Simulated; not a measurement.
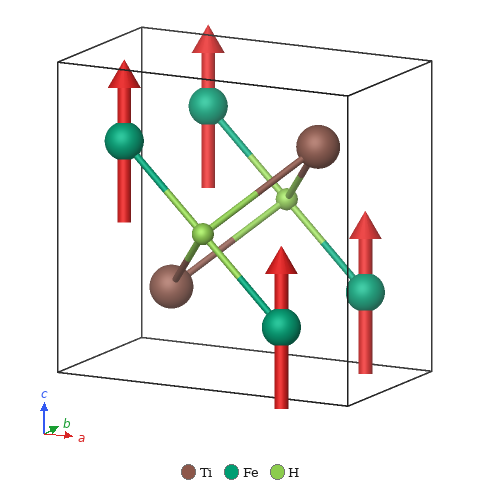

The crystal in a ball-and-stick representation, seen slightly off an axis. The edges of the simulation cell are marked. Arrows are the site magnetic moments above 0.25 μB (those induced on non-metal atoms are left out); longer means larger, and red and blue are up and down (without spin-orbit coupling the axis itself is arbitrary).

This is the state reached for Ti₂Fe₂H. Electronic-structure method: DFT PBE, scalar-relativistic, plane waves, PAW. Parameters: an energy cutoff of 420 eV, Brillouin-zone sampling on an 8×10×8 mesh, Gaussian smearing of 0.1 eV, collinear spins.

> What do the arrows say about the order?

Parallel main moments (within this cell). Site moments: 2 Fe +0.6 μB. The net spin moment of the whole cell is 0.9 μB, including what lies between the atoms and on sites without an arrow.

Its origin is a structure based on an entry of the Crystallography Open Database. Relaxation method: DFT PBE, scalar-relativistic, plane waves, PAW.

Cost: the PBE cell relaxation behind this (5 atoms in its input) took 1.9 min on 2 threads of Arm Neoverse V1, with a peak memory of 0.83 GiB. The host was shared with other jobs. The program was a development build.
